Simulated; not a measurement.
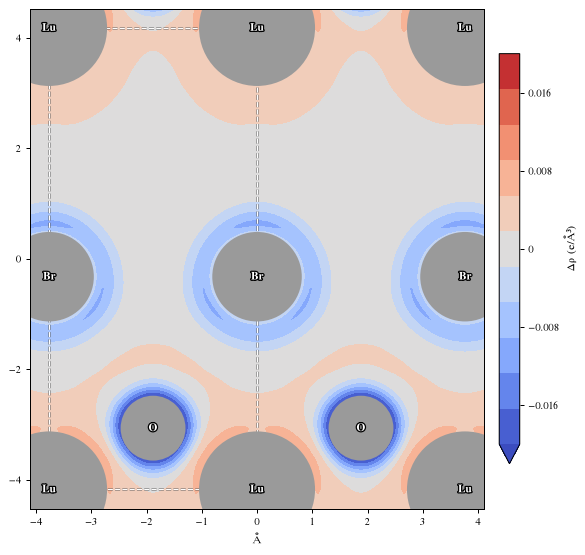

LuBrO: difference of two self-consistent densities at the same geometry, ρ(LDA) − ρ(PBE), on the (010) plane of the conventional cell. Grey discs cover the cores, where the PAW densities can't be compared. Cores are masked to 1.0 Å (Lu), 0.8 Å (Br) and 0.6 Å (O).

Space group P4/nmm.

Both runs: unnamed code, scalar-relativistic, plane waves and PAW, same cutoff, k-points and PAW files (made with PBE).

What differs between the two levels of theory?

Against PBE, and outside the masked cores, the largest gain lies at the edge of the masked core of Lu, and the largest loss lies at the edge of the masked core of O. Bader charges are Lu +2.09, Br −0.74 and O −1.35 e with PBE and Lu +2.04, Br −0.71 and O −1.33 e with LDA. At this volume the pressure is 2 GPa with PBE and −5 GPa with LDA. The gap on the mesh is 4.18 eV with PBE and 3.90 eV with LDA.

Of two timed runs behind this (inputs of 6 atoms), the shorter took 41 s of wall time and the longer 47 s, on 2 threads of Arm Neoverse N1. The hosts were shared with other jobs. The program was a development build.
